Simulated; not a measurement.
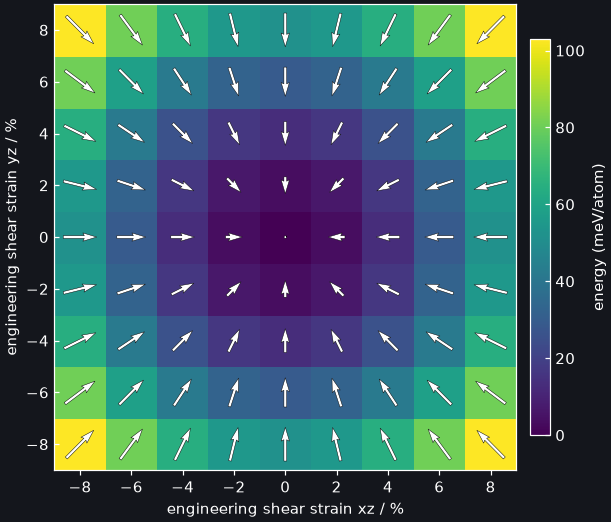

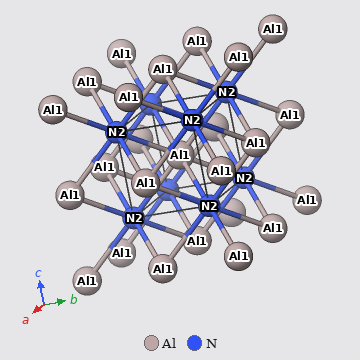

Energy landscape of AlN (Fm-3m, No. 225; 2 atoms in the cell). The energy is mapped over two homogeneous strains (x, y and z along the cube axes). First axis: engineering shear strain xz. Second axis: engineering shear strain yz. Nothing is relaxed (symmetry fixes all fractional coordinates). Grid: 9 × 9 points; 15 points were computed and 66 follow by symmetry. Points are written as (first, second). All energies are given in meV/atom relative to the lowest grid point. The calculation used DFT PBEsol, scalar-relativistic, plane waves, PAW. Settings: cutoff 520 eV, k-mesh 10×10×10, gaussian smearing 0.05 eV, no spin polarisation.

The picture shows one coloured cell a grid point, arrows along the force (downhill), their lengths compressed. The second picture is the structure at the lowest point

What does the map say about the system?

The lowest grid point is at (0 %, 0 %). It is the only kind of minimum in the scanned range. The highest grid point, (−8 %, −8 %), lies 103 meV/atom above the lowest. Round the minimum the contours are nearly round: the two directions are equally stiff and uncoupled. The gap on the k-mesh is 4.5 eV at the lowest point and runs from 2.8 to 4.5 eV over the map.

The whole map (15 points run) took 62 s on 1 thread of Intel(R) Xeon(R) Platinum 8259CL CPU @ 2.50GHz (Skylake/Cascade Lake), with other jobs on the host.

PAW datasets: the set soft_1.
